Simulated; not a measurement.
Cell and atoms:

```cif
data_structure
_symmetry_space_group_name_H-M 'P 1'
_symmetry_Int_Tables_number 1
_cell_length_a 3.1110
_cell_length_b 3.1110
_cell_length_c 5.0776
_cell_angle_alpha 90.000
_cell_angle_beta 90.000
_cell_angle_gamma 120.000
_cell_volume 42.56
loop_
_atom_site_label
_atom_site_type_symbol
_atom_site_fract_x
_atom_site_fract_y
_atom_site_fract_z
_atom_site_occupancy
Al1 Al 0.33333 0.66667 0.00000 1
Al2 Al 0.66667 0.33333 0.50000 1
N1 N 0.33333 0.66667 0.38500 1
N2 N 0.66667 0.33333 0.88500 1
```

> What would you see if this were drawn?

Its composition is AlN. It belongs to space group P6_3mc (No. 186) and has a primitive hexagonal lattice. The structure is of the kind named wurtzite. The cell has 4 atoms, namely 2 Al, 2 N. Al is coordinated by four N in a tetrahedral arrangement at 1.89 to 1.95 Å. Each N has four Al in a tetrahedral arrangement at 1.89 to 1.95 Å. The bonds build a three-dimensional framework.

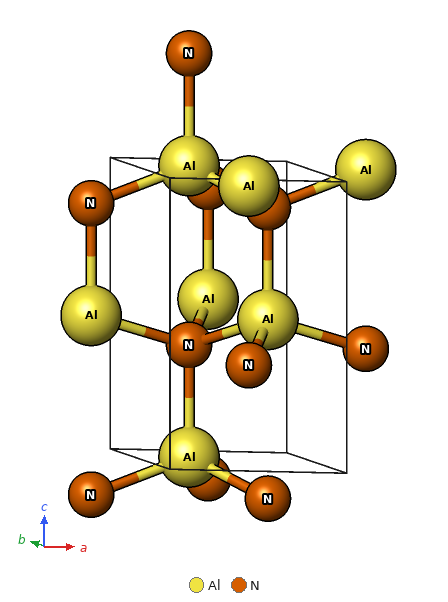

This ball-and-stick model is shown slightly off an axis. The wireframe shows the conventional unit cell. Atoms outside the box are added where they are bonded to one inside.

It derives from a structure as deposited in the Crystallography Open Database. The cell was then strained or its atoms displaced on purpose. It was run through an electronic-structure code as a DFT input.

The run behind this (4 atoms in its input) took 12 s on one thread of Arm Neoverse V1, with a peak memory of 0.56 GiB. Launch command: `dft run input.yaml --threads 1 --pin off --max-ram 4096MiB --backend cpu --events-out ev --progress --plain --runs-dir out`. The host was shared with other jobs. The program was a development build.
